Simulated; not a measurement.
# Hf16ClO31: single-point calculation (part 1 of 2)

The run: single-point calculation of Hf16ClO31 (defect cell, 48 atoms in the cell). Method and program: DFT PBE, scalar-relativistic, plane waves, PAW, spin-polarised.

The structure derives from a Materials Project entry.

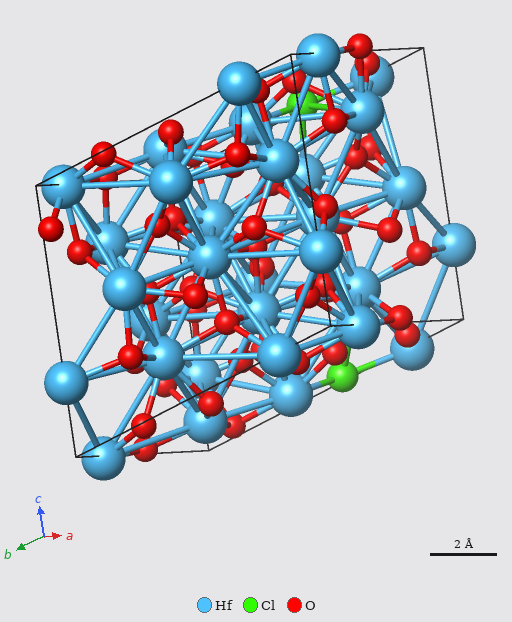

The structure (ball-and-stick view of the cell of the calculation, seen at an oblique angle). An atom can appear more than once, as a periodic image.

The input
```yaml
crystal:
  lattice:
    - [-5.080319, 5.164867, 4.890884]
    - [5.080319, -5.164867, 4.890884]
    - [5.080319, 5.164867, -4.890884]
  atoms:
    - { symbol: Hf, position: [-0.0018105895, -0.0059146275, 0.2709505048] }
    - { symbol: Hf, position: [0.5041845231, 0.4986167439, 0.2795064564] }
    - { symbol: Hf, position: [0.5099282639, 0.0185657436, 0.7857670796] }
    - { symbol: Hf, position: [0.0124871766, 0.5115097556, 0.7764155836], spin: 0.2 }
    - { symbol: Hf, position: [0.7546850136, 0.0258423706, 0.5021064481] }
    - { symbol: Hf, position: [0.2518710268, 0.5269418857, 0.5019191014] }
    - { symbol: Hf, position: [0.2539211952, 0.0239355934, 1.0014199518] }
    - { symbol: Hf, position: [0.6904198686, 0.5189484008, 0.9808071016], spin: -0.06 }
    - { symbol: Hf, position: [0.7323571598, 0.2342422222, 0.2332041084] }
    - { symbol: Hf, position: [0.2392527098, 0.7443247474, 0.2354721957], spin: 0.2 }
    - { symbol: Hf, position: [0.2267460751, 0.2172445832, 0.7078644442] }
    - { symbol: Hf, position: [0.7190497897, 0.7234254768, 0.7169761181] }
    - { symbol: Hf, position: [0.0335402683, 0.2194048037, -0.0024903395], spin: 0.2 }
    - { symbol: Hf, position: [0.5171756646, 0.7606740317, 0.0027866133] }
    - { symbol: Hf, position: [0.5332628485, 0.247063076, 0.512783002] }
    - { symbol: Hf, position: [0.0274875471, 0.7451630193, 0.4966248463] }
    - { symbol: Cl, position: [0.9320468656, 0.438798046, 0.0038907473], spin: 0.2 }
    - { symbol: O, position: [0.4648783245, 0.9698741853, 0.0040501085] }
    - { symbol: O, position: [0.4627145502, 0.4605065768, 0.503047564] }
    - { symbol: O, position: [0.9618798316, 0.9582249435, 0.497438821] }
    - { symbol: O, position: [0.2957159524, 0.2856610479, -0.0022042078] }
    - { symbol: O, position: [0.7797435381, 0.791046125, -0.0041344336] }
    - { symbol: O, position: [0.7971667574, 0.294662261, 0.5074092358] }
    - { symbol: O, position: [0.2945901156, 0.7943384626, 0.5023582388] }
    - { symbol: O, position: [0.7549744762, 0.006406712, 0.2526112775] }
    - { symbol: O, position: [0.2535939141, 0.5003957061, 0.2495353525] }
    - { symbol: O, position: [0.2511943974, -0.0017915158, 0.7483673323] }
    - { symbol: O, position: [0.7554983929, 0.5093488862, 0.7532000821] }
    - { symbol: O, position: [0.4970495302, 0.2443317095, 0.2584551207] }
    - { symbol: O, position: [0.986136635, 0.7398707658, 0.2443221079] }
    - { symbol: O, position: [1.0086533403, 0.2518248061, 0.7529811262] }
    - { symbol: O, position: [0.5016585304, 0.7609374668, 0.7498342167] }
    - { symbol: O, position: [0.2746526363, 0.0900167236, 0.4762981139] }
    - { symbol: O, position: [0.7822184371, 0.6011137349, 0.4876286567] }
    - { symbol: O, position: [0.7857839185, 0.1084824186, 1.0012429583] }
    - { symbol: O, position: [0.2772932313, 0.6139674566, 1.0034211354] }
    - { symbol: O, position: [0.977896163, 0.4671699968, 0.335960491] }
    - { symbol: O, position: [0.4810530455, 0.9683547929, 0.3265486119] }
    - { symbol: O, position: [0.4410085729, 0.4847437805, 0.8160568499] }
    - { symbol: O, position: [0.9706523905, 0.9540466596, 0.8186404729] }
    - { symbol: O, position: [0.6150030779, 0.2992219593, 0.0313816739] }
    - { symbol: O, position: [0.1131217893, 0.790856489, 0.0116778445] }
    - { symbol: O, position: [0.1102827227, 0.2794693408, 0.4938728444] }
    - { symbol: O, position: [0.6142120143, 0.7840265935, 0.5021890663] }
    - { symbol: O, position: [0.1442918039, 0.1380291589, 0.1742767243] }
    - { symbol: O, position: [0.6231707776, 0.650665121, 0.1726613148] }
    - { symbol: O, position: [0.648537195, 0.1361633403, 0.6727827888] }
    - { symbol: O, position: [0.1509646051, 0.6509846772, 0.6824564475] }
magnetization:
  spin_polarized: true
basis:
  ecutwfc: 420
  fft_grid_basis: typed
kpoints:
  mp_grid: { grid: [2, 2, 2] }
hamiltonian:
  xc: pbe
  pseudopotentials: { kind: paw }
scf:
  occupations: { method: gaussian, width: 0.05 }
output:
  forces: true
  stress: false
  eigenvalues: true
  bader: true
  write_density: true
  volumetric_format: npy
  populations: true
```

Hardware: 4 threads of AMD EPYC 7571, 16 GiB of memory available, shared host.

Run as:
```bash
dft run input.yaml --threads 4 --pin off --max-ram 10240MiB --backend cpu --events-out ev --progress --plain --runs-dir out
```

What the program printed
```
Engine: dft, x86_64-unknown-linux-gnu
Pseudopotentials: kind: paw
Pseudopotential: Hf, paw, valence charge 26, recommended cutoff 420 eV (normal), Hf.paw
Pseudopotential: Cl, paw, valence charge 7, recommended cutoff 420 eV (normal), Cl.paw
Pseudopotential: O, paw, valence charge 6, recommended cutoff 420 eV (normal), O.paw
Functional definition: PBE
  parameter kappa = 0.804
  parameter beta = 0.06672455060314922
  exchange = pbe_x(kappa = kappa, mu = beta*pi^2/3)
  correlation = pbe_c(beta = beta)
Crystal: 48 atoms, lattice volume = 513.331 Å³
Basis set: ecut = 420 eV, 10089 PW (Γ), exchange–correlation on 120×120×120 points (8 copies of the dense FFT grid, shifted against one another)
Bands: 366, of which v1, the nominal top of the filled ones, is band 305 counted from 1 (304 counted from 0)
Symmetry: 1 space group operations
Space group: P1 (ITA 1), of the structure as read, at distance tolerance 8.0e-5 Å
Magnetic group: BNS 1.1 (UNI 1), of the structure as read, at distance tolerance 8.0e-5 Å
k-points: 8
Non-local potential: Hf, projectors of the file, l = 0: 3, l = 1: 2, l = 2: 2, l = 3: 3
Non-local potential: Cl, projectors of the file, l = 0: 2, l = 1: 2, l = 2: 2
Non-local potential: O, projectors of the file, l = 0: 2, l = 1: 2, l = 2: 1
PAW form: soft (Blöchl's): semilocal exchange-correlation on the pseudo side does not see the compensation charge
PAW one-centre angular grid: Hf, 590 points (default); XC on 64 Gauss nodes
PAW one-centre angular grid: Cl, 110 points (default); XC on 64 Gauss nodes
PAW one-centre angular grid: O, 110 points (default); XC on 64 Gauss nodes
Initial density: superposition of atomic densities (chi_scale 0.1, normalization cell, long waves kept (reshape's long-wave potential 0.06 eV rms))
Starting moments: Σ|m| = 0.86 μB on 5 of 48 sites
Initial wavefunctions: pseudopotential atomic-orbital guess
Functional: x = pbe(κ = 0.804, μ = 0.2195149727645171), c = pbe(β = 0.06672455060314922)
SCF iter   1: F=—  HF=-270300.186836 eV  |F-HF|=—  |Δ(HF+E_count)|=         —  Δρ=4.38e-2 (↑4.38e-2 ↓4.38e-2)  dr2=3.79e1  dr2_m=2.24e-2  M=-0.020 μB ∫|m|=0.120 μB  β_m=0.30  ethr=3.10e-3  ⟨swp⟩=5.0  Hψ=17205  notcnv=0  defer=382
Mixer restart at iter 1: flushing history
preconditioner: auto → Kerker (q_TF=auto, 2.807 Å⁻¹)  [metal: Δε(μ)=0.007 eV  Ē_g=18.961 eV  σ=0.050 eV  W_gap=0.07  n_scr=192 (ndim 8)  ℏωp=39.4 eV  f_vac=0.000  D(μ)=15.74/eV (n_scr^D=118)]
spin=Collinear: Kerker preconditioning applied to the charge; magnetization (m = ρ↑ − ρ↓) channel mixes plain (no charge-response kernel on spin).
SCF iter   2: F=—  HF=-270295.049919 eV  |F-HF|=—  |Δ(HF+E_count)|=    5.14e0  Δρ=3.07e-2 (↑3.07e-2 ↓3.07e-2)  dr2=2.03e1  dr2_m=1.15e-2  M=-0.057 μB ∫|m|=0.133 μB  β_m=0.58  ethr=3.10e-3  ⟨swp⟩=3.0  Hψ=9991  notcnv=0  defer=871
SCF iter   3: F=—  HF=-270290.259566 eV  |F-HF|=—  |Δ(HF+E_count)|=    4.79e0  Δρ=1.14e-2 (↑1.11e-2 ↓1.14e-2)  dr2=3.98e0  dr2_m=9.58e-3  M=-0.450 μB ∫|m|=0.462 μB  β_m=0.57  ethr=3.10e-3  ⟨swp⟩=2.0  Hψ=9321  notcnv=0  defer=871
SCF iter   4: F=—  HF=-270289.556162 eV  |F-HF|=—  |Δ(HF+E_count)|=   7.03e-1  Δρ=6.12e-3 (↑5.46e-3 ↓6.12e-3)  dr2=8.19e-1  dr2_m=3.02e-2  M=-0.996 μB ∫|m|=0.999 μB  β_m=0.78  ethr=6.54e-4  ⟨swp⟩=2.8  Hψ=11768  notcnv=0  defer=876
SCF iter   5: F=—  HF=-270289.794690 eV  |F-HF|=—  |Δ(HF+E_count)|=   2.39e-1  Δρ=2.53e-3 (↑2.53e-3 ↓2.16e-3)  dr2=2.70e-1  dr2_m=1.70e-3  M=-1.000 μB ∫|m|=1.035 μB  β_m=0.75  ethr=1.34e-4  ⟨swp⟩=2.4  Hψ=10612  notcnv=0  defer=876
SCF iter   6: F=—  HF=-270289.727080 eV  |F-HF|=—  |Δ(HF+E_count)|=   6.76e-2  Δρ=1.52e-3 (↑1.52e-3 ↓1.31e-3)  dr2=8.01e-2  dr2_m=4.94e-3  M=-1.000 μB ∫|m|=1.042 μB  β_m=0.87  ethr=4.43e-5  ⟨swp⟩=2.4  Hψ=9844  notcnv=0  defer=876
preconditioner: auto → Resta (q_TF=auto, 2.807 Å⁻¹)  ε∞=5.7  [insulator: Δε(μ)=0.728 eV  Ē_g=18.152 eV  σ=0.050 eV  W_gap=1.00  n_scr=192 (ndim 8)  ℏωp=39.4 eV  f_vac=0.008  D(μ)=0.00/eV (n_scr^D=0)  ε∞_Penn≈5.7]
spin=Collinear: Resta preconditioning applied to the charge; magnetization (m = ρ↑ − ρ↓) channel mixes plain (no charge-response kernel on spin).
SCF iter   7: F=—  HF=-270289.717819 eV  |F-HF|=—  |Δ(HF+E_count)|=   9.26e-3  Δρ=8.32e-4 (↑8.07e-4 ↓8.32e-4)  dr2=1.45e-2  dr2_m=4.68e-4  M=-1.000 μB ∫|m|=1.025 μB  β_m=0.88  ethr=1.32e-5  ⟨swp⟩=2.0  Hψ=10891  notcnv=0  defer=876
SCF iter   8: F=—  HF=-270289.716518 eV  |F-HF|=—  |Δ(HF+E_count)|=   1.30e-3  Δρ=5.99e-4 (↑5.99e-4 ↓5.98e-4)  dr2=5.87e-3  dr2_m=3.26e-4  M=-1.000 μB ∫|m|=1.025 μB  β_m=0.75  ethr=2.38e-6  ⟨swp⟩=2.0  Hψ=11537  notcnv=0  defer=876
SCF iter   9: F=—  HF=-270289.716145 eV  |F-HF|=—  |Δ(HF+E_count)|=   3.74e-4  Δρ=1.85e-4 (↑1.85e-4 ↓1.83e-4)  dr2=3.94e-4  dr2_m=8.49e-5  M=-1.000 μB ∫|m|=1.027 μB  β_m=0.87  ethr=9.63e-7  ⟨swp⟩=2.0  Hψ=10495  notcnv=0  defer=876
SCF iter  10: F=—  HF=-270289.716581 eV  |F-HF|=—  |Δ(HF+E_count)|=   4.37e-4  Δρ=6.16e-5 (↑6.16e-5 ↓5.99e-5)  dr2=6.70e-5  dr2_m=4.72e-7  M=-1.000 μB ∫|m|=1.029 μB  β_m=0.72  ethr=6.47e-8  ⟨swp⟩=2.0  Hψ=10561  notcnv=0  defer=876
SCF iter  11: F=—  HF=-270289.716539 eV  |F-HF|=—  |Δ(HF+E_count)|=   4.27e-5  Δρ=2.89e-5 (↑2.89e-5 ↓2.74e-5)  dr2=1.48e-5  dr2_m=4.00e-7  M=-1.000 μB ∫|m|=1.029 μB  β_m=0.73  ethr=1.10e-8  ⟨swp⟩=3.0  Hψ=10806  notcnv=0  defer=876
SCF iter  12: F=—  HF=-270289.716548 eV  |F-HF|=—  |Δ(HF+E_count)|=   9.14e-6  Δρ=1.33e-5 (↑1.19e-5 ↓1.33e-5)  dr2=3.08e-6  dr2_m=5.83e-8  M=-1.000 μB ∫|m|=1.029 μB  β_m=0.74  ethr=2.43e-9  ⟨swp⟩=2.0  Hψ=10442  notcnv=0  defer=876
SCF iter  13: F=—  HF=-270289.716548 eV  |F-HF|=—  |Δ(HF+E_count)|=   2.44e-7  Δρ=5.43e-6 (↑5.32e-6 ↓5.43e-6)  dr2=6.53e-7  dr2_m=1.18e-8  M=-1.000 μB ∫|m|=1.029 μB  β_m=0.76  ethr=5.06e-10  ⟨swp⟩=2.0  Hψ=10540  notcnv=0  defer=876
SCF iter  14: F=—  HF=-270289.716548 eV  |F-HF|=—  |Δ(HF+E_count)|=   4.34e-8  Δρ=1.27e-6 (↑1.27e-6 ↓1.26e-6)  dr2=3.59e-8  dr2_m=3.66e-10  M=-1.000 μB ∫|m|=1.029 μB  β_m=0.88  ethr=1.07e-10  ⟨swp⟩=2.0  Hψ=10728  notcnv=0  defer=876
SCF iter  15: F=-270289.716548 eV  HF=-270289.716548 eV  |F-HF|=1.79e-8  |Δ(HF+E_count)|=   2.71e-8  Δρ=8.74e-7 (↑8.34e-7 ↓8.74e-7)  dr2=1.33e-8  dr2_m=3.32e-11  M=-1.000 μB ∫|m|=1.029 μB  ethr=5.89e-12  ⟨swp⟩=9.0  Hψ=27848  notcnv=0
SCF 1 converged in 15 iterations: F = -270289.716548 eV  dr2 = 1.33e-8
  greatest PAW one-centre occupation: 0.999 electrons in one spin orbital (limit 2), on the Hf atom at site 0 (counted from 0), in its partial waves of l = 0
```

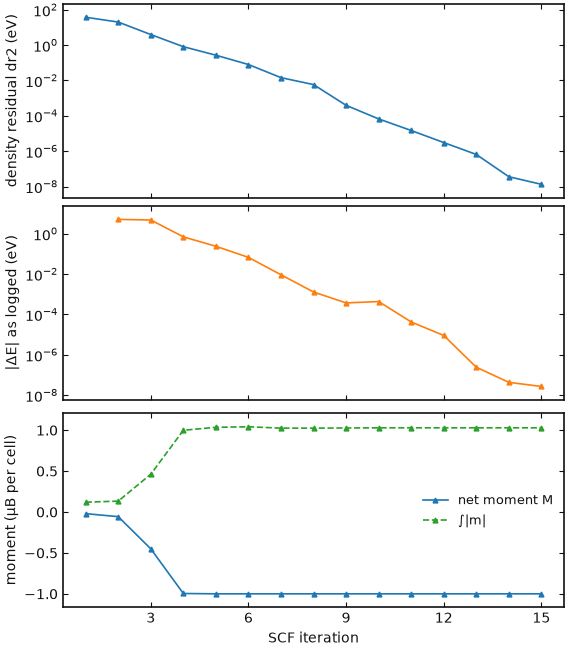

Convergence of the self-consistent field: density residual dr2, size of the energy change and magnetic moment against the SCF iteration. The residual falls at every step. The net moment goes from 0.0 to −1.0 μB per cell.

```
SCF converged after 15 iterations
Magnetization: -1.0000 μB (304.0000 up, 305.0000 down)
Absolute magnetization: 1.0381 μB (∫|ρ↑−ρ↓|, with the PAW one-centre terms)
Spin contamination: 0.0018 ħ² per cell (⟨S²⟩ above its minimum at these occupations)
Per-site moments (μB) at R_I (Å): [(-0.004250047335456015, 0.8319631378379557), (-0.0011383129407329488, 0.8330435502983476), (-0.02255289296655779, 0.8197758083408676), (-0.0020874448845392794, 0.801168745203835), (-0.00489001045605354, 0.8287515497524299), (-0.0008137065785450837, 0.8314701774653673), (-0.0019571480146908233, 0.8233348096713449), (-0.06493250404177865, 0.8351410851203436), (-0.004433349747058596, 0.8189337563401002), (-0.000992479866750702, 0.8056097430336072), (-0.047288345681997704, 0.8343706867798305), (-0.002579525381263503, 0.8284582944102025), (-0.0013178162087189504, 0.837727541682398), (-0.005839699923009742, 0.8293517590858803), (-0.03272898253469546, 0.8308366674106986), (-0.0021461891620335205, 0.8253689772763022), (-0.0010560992688488711, 0.9848662972668106), (-0.0012632949320741224, 0.8421432925532779), (-0.00017701016577874586, 0.8776611008773154), (-0.0009822826800165065, 0.8711887262959735), (-0.0003108675766980962, 0.8838003708799133), (-0.0017005145323819514, 0.8754491798346653), (-0.0003270181431291214, 0.8686336743705031), (-0.0001414069645073968, 0.8619740748989032), (-0.0016601984286755693, 0.8777031182505468), (-6.152627228424801e-5, 0.879763432866027), (-0.005041624149283593, 0.8719850725036404), (-0.003968682134612951, 0.8723854706816575), (-0.0030415472265937805, 0.8774463813933064), (-0.0031609867025329036, 0.8688785839939558), (-0.0040885484522591815, 0.8858546104750006), (-0.0032081511213575198, 0.8784430970892759), (-0.019222205856952806, 0.8308366674106986), (-0.0005151956199602967, 0.8253689772763022), (6.720316629508378e-5, 0.837727541682398), (-0.00023840109870496714, 0.8293517590858803), (-0.00036007174190312504, 0.8189337563401002), (-0.0001481898925245216, 0.8056097430336072), (-0.025688962125121822, 0.8343706867798305), (-0.00043132526683265106, 0.8284582944102025), (-0.026050384769722223, 0.8351410851203436), (-0.0005380675238992927, 0.8233348096713449), (0.00015013388192835567, 0.8314701774653673), (-0.000165517543424766, 0.8287515497524299), (-0.00023995408778192194, 0.8319631378379557), (-0.0017267045531859204, 0.8330435502983476), (-0.021965410533098514, 0.8197758083408676), (-0.0002176554845041288, 0.801168745203835)]
Free energy (F): -270289.716548 eV
Harris-Foulkes:  -270289.716548 eV  (|F-HF|=1.79e-8)
Internal energy: -270289.716548 eV  (E = F + TS)
E sigma→0 (E₀):  -270289.716548 eV
Fermi energy:    19.413456 eV
--- Per-component energies (eV) ---
  E_band       = 1184.868355
  E_kinetic    = 12404.541041
  E_local      = -91494.975110  (includes V_loc(G=0)·N_el)
  E_nonlocal   = -18364.081501
  E_hartree    = 42147.182638
  E_xc         = -7217.296362
  E_vxc        = -7331.473888  (∫ρ·V_xc dr)
  E_paw        = -116406.274625  (= ΣΔE_a)
  E_vpaw       = 21676.426410  (= ΣTr[D̂ρ^β])
  E_aug_tail   = 0.077388  (compensation charges beyond the density's cutoff)
  E_ewald      = -91358.890017
  E_smearing   = -0.000000  (= −TS)
  E_closure    = 0.000000  (closes the sum)
  Σ components = -270289.716548   (vs F -270289.716548, Δ=0.00e0)
--- Forces (eV/Å), atoms counted from 1 ---
  atom   1  Hf     0.01415541     0.01044295    -0.00161270
  atom   2  Hf     0.00542607    -0.00744325     0.01355701
  atom   3  Hf    -0.01519300    -0.01748979    -0.00544477
  atom   4  Hf     0.00618997    -0.00309998    -0.02043467
  atom   5  Hf    -0.01256510    -0.01665582    -0.00123373
  atom   6  Hf    -0.00641999     0.00050599    -0.01371783
  atom   7  Hf    -0.00678401     0.00734818     0.01070935
  atom   8  Hf    -0.00273661    -0.01444751    -0.00045724
  atom   9  Hf    -0.00137515    -0.01103740     0.00823286
  atom  10  Hf    -0.00619178    -0.00939795     0.00527311
  atom  11  Hf    -0.00856192     0.00547879     0.00024834
  atom  12  Hf    -0.00776410     0.00260316    -0.00886962
  atom  13  Hf    -0.01117086     0.02845090     0.00920569
  atom  14  Hf    -0.00047213     0.00686382    -0.01866398
  atom  15  Hf     0.01527159    -0.01314209    -0.00475733
  atom  16  Hf     0.01598579    -0.02154004    -0.00216084
  atom  17  Cl     0.00813845    -0.00305362     0.00332374
  atom  18  O      0.00167788     0.00511145    -0.00194312
  atom  19  O     -0.00540714     0.00819339     0.00076344
  atom  20  O      0.00047593     0.00590639    -0.00528048
  atom  21  O      0.00401530    -0.00856061    -0.00760511
  atom  22  O      0.00214331    -0.00827460     0.01738366
  atom  23  O      0.00208618     0.00997627     0.00201784
  atom  24  O      0.00386849     0.00633664     0.00218209
  atom  25  O     -0.00349444    -0.01050486     0.00038503
  atom  26  O     -0.00351679     0.00143610    -0.00464410
  atom  27  O     -0.00409094     0.00385486    -0.00051540
  atom  28  O     -0.00327629     0.00152128     0.01175451
  atom  29  O     -0.00263601    -0.00174524    -0.00389717
  atom  30  O     -0.00557222     0.01080314    -0.00205555
  atom  31  O      0.01160111     0.00181924    -0.00144795
  atom  32  O      0.00552229    -0.00172128     0.00289468
  atom  33  O     -0.01643421     0.00263363    -0.00445788
  atom  34  O      0.00009629     0.00342898    -0.00585439
  atom  35  O     -0.00091158     0.00330367    -0.00432464
  atom  36  O     -0.00713489     0.00597609     0.00309970
  atom  37  O      0.00337194     0.00824917     0.00607595
  atom  38  O     -0.01235456     0.01111938     0.00360792
  atom  39  O      0.00615611    -0.00833376     0.00791915
  atom  40  O      0.00237354    -0.00393541     0.00401036
  atom  41  O      0.00938103     0.01768214    -0.01343578
  atom  42  O      0.00396424    -0.00727598    -0.00362011
  atom  43  O     -0.00023181    -0.00961750     0.01410201
  atom  44  O      0.01430618     0.00258749     0.00223085
  atom  45  O      0.00309891    -0.01603368     0.00409665
  atom  46  O      0.00307021     0.00018362    -0.00897671
  atom  47  O      0.00006686     0.01082877     0.00421799
  atom  48  O      0.00183597     0.01065114     0.00809346
  max |Σ_I F_I| component: 2.57e-5 eV/Å
--- Band table (eV; the first three rows and the last of 16) ---
```
